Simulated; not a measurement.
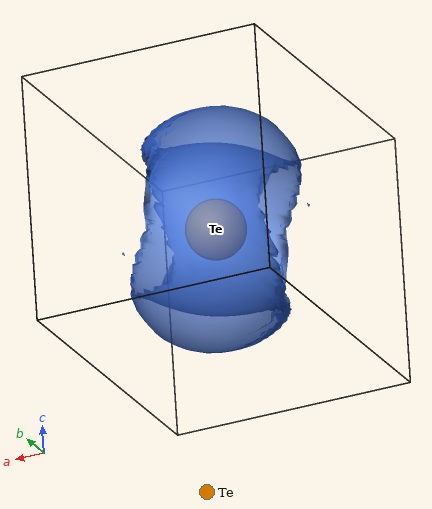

The picture shows: Te. Isosurface of the electron localisation function at 0.55 (blue), seen at an oblique angle. Core shells and regions of very low density are left out.

Space group P-1; a structure from a database of computed crystals, not necessarily the ambient phase; changed on purpose from its base cell (engineering shear strain xz -0.1400, normal strain along z -0.0700); computed pressure about 5 GPa in this cell.

All numbers below come from an electronic-structure code, DFT PBE, scalar-relativistic, plane waves, PAW.

In a PAW calculation such maps are meaningful between the atoms, not at the nuclei.

Question: Where are the electrons localised?

Answer: The surface consists of one region wrapped around Te (its valence shell), counted in one cell of 1 atoms. Regions shared between cells count once.

Values along some short contacts:
Te–Te (2.95 Å): the ELF peaks at about 0.55 in the valence shell of Te, 1.3 Å from its nucleus, and is about 0.50 at the midpoint. Te–Te (3.13 Å): the ELF peaks at about 0.55 in the valence shell of Te, 1.3 Å from its nucleus, and is about 0.45 at the midpoint.

Question: Does the calculation make it a metal, or give it a gap?

Answer: It is metallic or semimetallic at this level of theory: no gap opens.

Time and hardware: the PBE single point behind this needed 37 s of wall time on one thread of Arm Neoverse V2, with a peak memory of 0.75 GiB. The command was `dft run input.yaml --threads 1 --pin off --max-ram 2048MiB --backend cpu --events-out ev --progress --plain --runs-dir out`. The host was shared, and the program was a development build.
